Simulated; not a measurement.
Read the following structure.

```
CELL_PARAMETERS angstrom
3.71454 -0.00202 0.00000
-1.85895 3.10641 0.00000
0.00000 0.00000 5.74071
ATOMIC_POSITIONS crystal
Hf 0.00000 0.00000 0.00000
S 0.66417 0.32813 0.74981
S 0.33583 0.67187 0.25019
```

Question: Before looking at a picture, describe the arrangement of atoms.

Answer: Formula: HfS2. Strictly the space group is C2/m (No. 12, within 0.01 Å). It is a distorted form of a primitive hexagonal structure, space group P-3m1 (No. 164) within 0.25 Å: cadmium iodide (CdI₂, 1T) type. The cell has 3 atoms, namely 1 Hf, 2 S. Each Hf is bonded to six S in an octahedral arrangement at 2.53 to 2.56 Å. The neighbours of S are three Hf in a trigonal pyramidal arrangement at 2.53 to 2.56 Å. Not all metal-metal contacts are counted. The bonds build HfS2 layers parallel to (001).

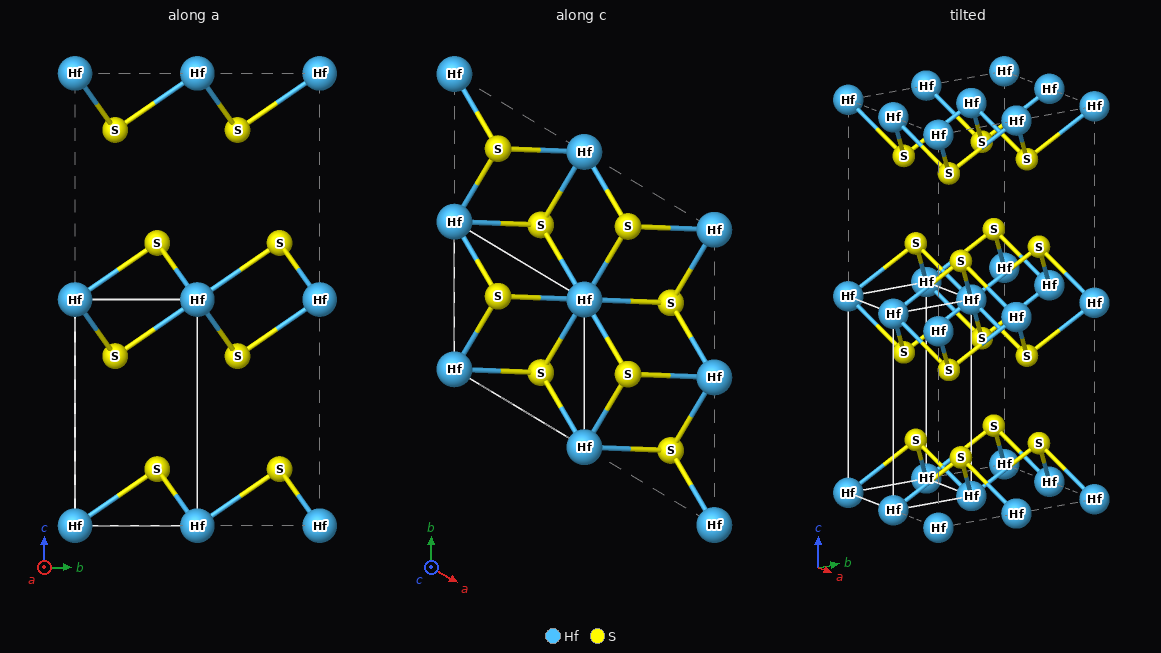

Crystal structure, ball-and-stick style, seen along the a axis, along the c axis and slightly off an axis. Shown are 2×2×2 repeats of the unit cell, one of them outlined in solid lines.

Starting structure: a structure listed in the Materials Project. The cell was then strained or its atoms displaced on purpose. An electronic-structure calculation with the program was run on it.

The run behind this (3 atoms in its input, 3 SCF iterations) took 62 s of wall time on one thread (processor not recorded). Command: `dft run input.yaml --threads 1 --pin off --max-ram 1331MiB --backend cpu --events-out ev --progress --plain --runs-dir out`. The program was a development build.
